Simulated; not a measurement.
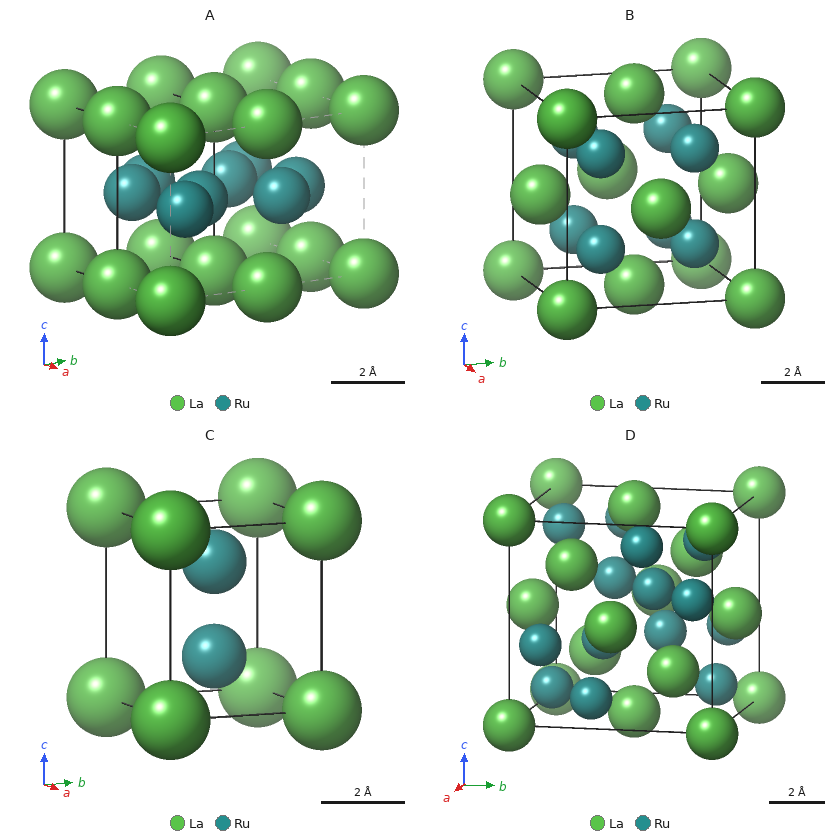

Four structures of LaRu$_{2}$, each relaxed to rest (conventional cells in solid outline, small ones repeated, each panel with its own scale). Method: DFT PBE, scalar-relativistic, plane waves, PAW, without spin polarisation.

> Give the type and space group of each panel.

A: AlB₂ type, P6/mmm; B: fluorite (CaF₂ type), Fm-3m; C: 3 atoms a cell on a primitive tetragonal lattice, P4/mmm; D: cubic Laves phase (C15, MgCu₂ type), Fd-3m.

> Which of these is lowest in energy, and how far above it do the others lie?

D, then A (+118 meV/atom), C (+854 meV/atom) and B (+1088 meV/atom), energies at zero smearing.

> Collect the results in a table.

| panel | structure | E − E(lowest) (meV/atom) | volume (Å³/atom) | gap (eV) |
| --- | --- | --- | --- | --- |
| D | Fd-3m | 0 | 19.1 | metal |
| A | P6/mmm | 118 | 22.9 | metal |
| C | P4/mmm | 854 | 24.9 | metal |
| B | Fm-3m | 1088 | 20.8 | metal |

Some of these may be structure types tried for this composition rather than known phases, and the most stable form need not be among them. Gaps are taken on the k-mesh, the band path or extra points of each run.

Timing: 4 timed runs behind this (PBE cell relaxation; inputs of 3 to 6 atoms) needed 31 to 78 s of wall time each, on one thread of AMD EPYC 9B14 (Zen 4) or Arm Neoverse V2. The hosts were shared, so the times are rough. The program was a development build.
